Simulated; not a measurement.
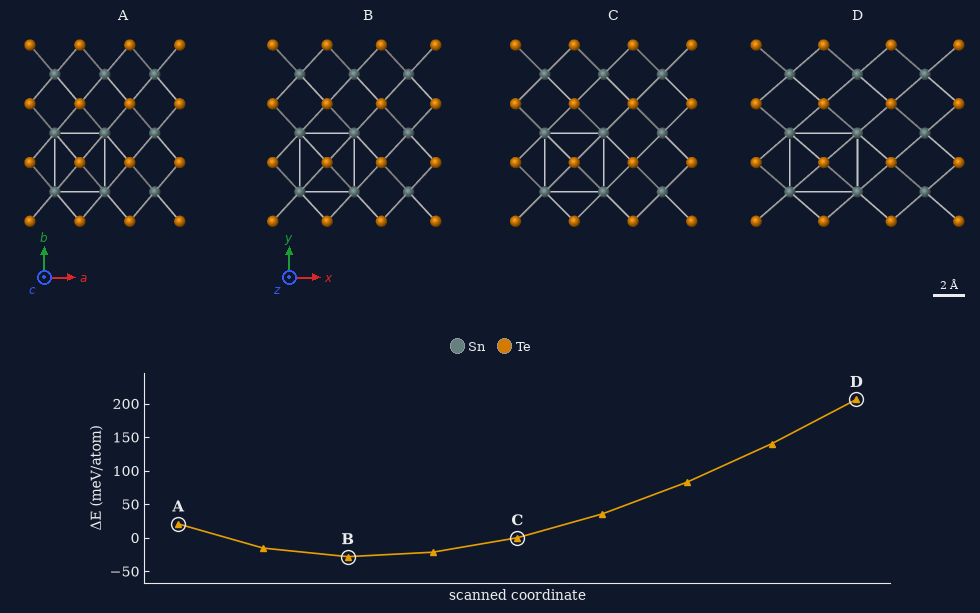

Frames of a one-coordinate scan of a crystal of SnTe (Pm-3m). x, y and z are the Cartesian axes of the input. A ball-and-stick model of the cell of the calculation, repeated 2 × 2 × 2 with one cell outlined, seen along the c axis.

Level of theory: DFT LDA, scalar-relativistic, plane waves, PAW. (plane-wave cutoff 420 eV; k-point mesh 12 × 12 × 12; occupations gaussian; smearing width 0.15 eV; no spin polarisation). Energies (free energies at the smearing named) are counted from the cell as listed in its source, which wasn't relaxed.

Q: Which coordinate changes from frame to frame?

A: The cell is strained along x alone, with the atoms kept at their fractional coordinates. In the frames the strain is −0.15 (A), −0.075 (B), 0.00 (C), 0.15 (D). The lowest computed point lies at the strain −0.075 (−28.2 meV/atom). The unrelaxed reference is under a pressure of −4.1 GPa, which tilts the curve. The distortion takes the space group from Pm-3m to P4/mmm. At the strain −0.15 the cell of the drawing goes a 3.905 → 3.319 Å.

Time and hardware: 9 of the runs behind this (LDA single point; inputs of 2 atoms) took 4.4 to 12 s of wall time each (median 9.4 s), on one thread (processor not recorded). The program was a development build.
